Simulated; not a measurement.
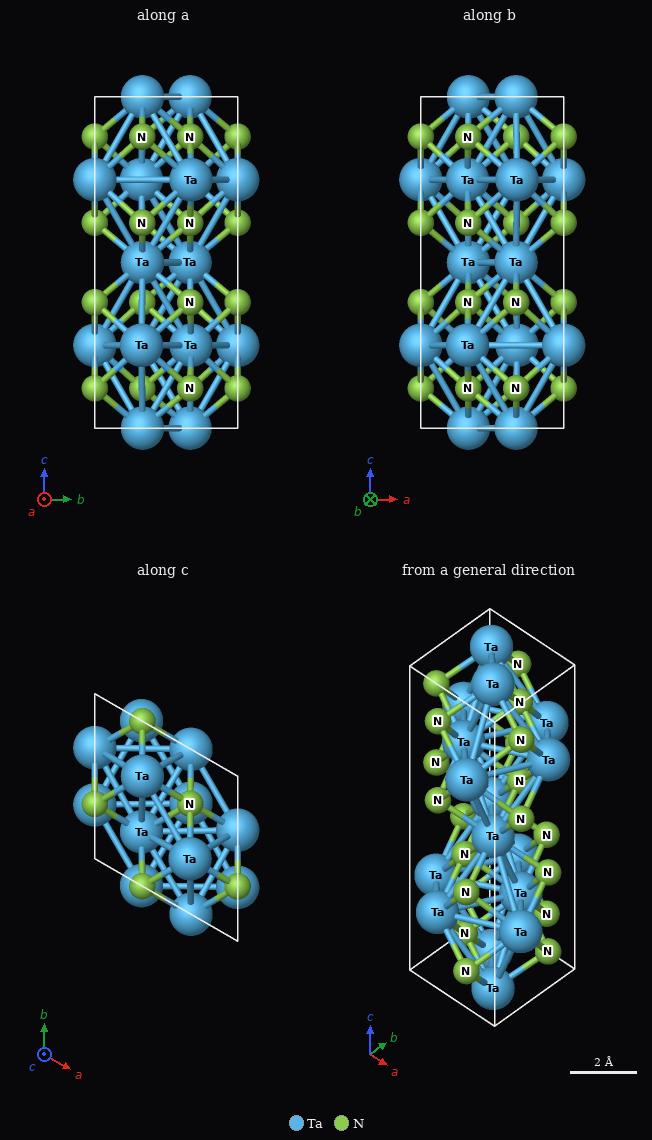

The image is a ball-and-stick drawing of a crystal, viewed along the a axis, along the b axis, along the c axis and from a general direction. The frame is the conventional unit cell; atoms at its boundary are shown with their periodic copies.

Edges and angles: a = 5.03 Å, b = 5.03 Å, c = 10.09 Å, α = 90.00°, β = 90.00°, γ = 120.00°.

> Read off the composition.

Ta$_{5}$N$_{6}$. The cell holds 10 Ta, 12 N, counting shared atoms by their share.

> What lies around N?

Five Ta in a square pyramidal arrangement at about 2.1 to 2.2 Å.

> Is the bonded network molecular, chain-like, layered or three-dimensional?

The bonds build a three-dimensional framework.

Origin of the cell: a structure as deposited in the Crystallography Open Database. It was relaxed at fixed volume with the program, DFT r2SCAN, scalar-relativistic, plane waves, PAW.

At this level of theory the run's own cell isn't at rest (compressed, at 36 GPa), so its distances can differ from those at equilibrium, the more so the softer the solid.

Cost: the r2SCAN fixed-volume relaxation behind this (22 atoms in its input) took 1.8 min of wall time on 4 threads of Intel Xeon 6975P-C (Granite Rapids), with a peak memory of 2.3 GiB. The host was shared with other jobs. The program was a development build.
